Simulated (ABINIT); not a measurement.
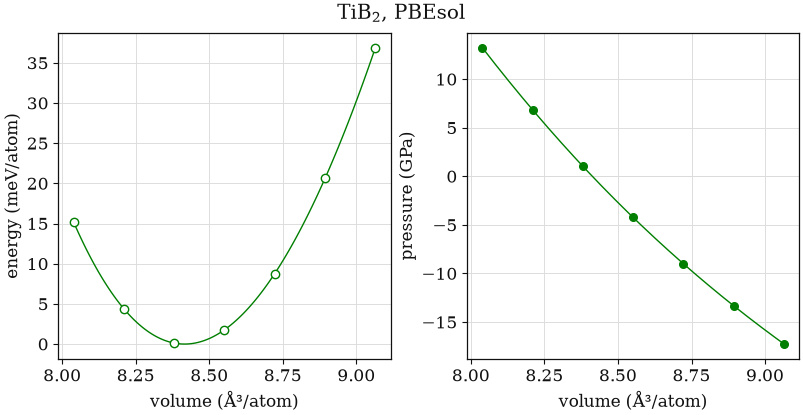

The figure shows the energy and pressure against volume for TiB₂, space group P6/mmm (No. 191).

Starting cell:
```
CELL_PARAMETERS angstrom
3.02920 0.00000 0.00000
-1.51460 2.62336 0.00000
0.00000 0.00000 3.22840
ATOMIC_POSITIONS crystal
Ti 0.00000 0.00000 0.00000
B 0.66667 0.33333 0.50000
B 0.33333 0.66667 0.50000
```

Calculation (ABINIT 10.8.3): plane-wave DFT, no spin polarisation; energies at scaled volumes of the given cell, shape and fractions fixed, counted from the fit's minimum, third-order Birch-Murnaghan fit. Level: PBEsol.

k mesh 10×10×8; occupations Fermi–Dirac; smearing width 0.05 eV; potentials JTH PAW PBE v2.0; wave cutoff 353.7 eV; program settings ecut fine grid 707.496 eV.

Tabulate the plotted points.

```csv
volume (Å³/atom),energy (meV/atom),pressure (GPa)
8.0386,15.22,13.25
8.2096,4.41,6.85
8.3807,0.12,1.03
8.5517,1.77,-4.24
8.7227,8.77,-9.01
8.8938,20.64,-13.34
9.0648,36.88,-17.27
```

Keep in mind: pressures at fixed basis lie under the slope of the energies; the atomic fractions, and in a volume scan the shape, are frozen while scaling, which makes layered, chain and framework solids too stiff.

The PBEsol equation of state behind this (3 atoms in its input) took 1.8 min of wall time on one thread of Arm Neoverse V1. Launch command: `abinit run.abi > log 2>&1`. The host was shared, so the time is rough.
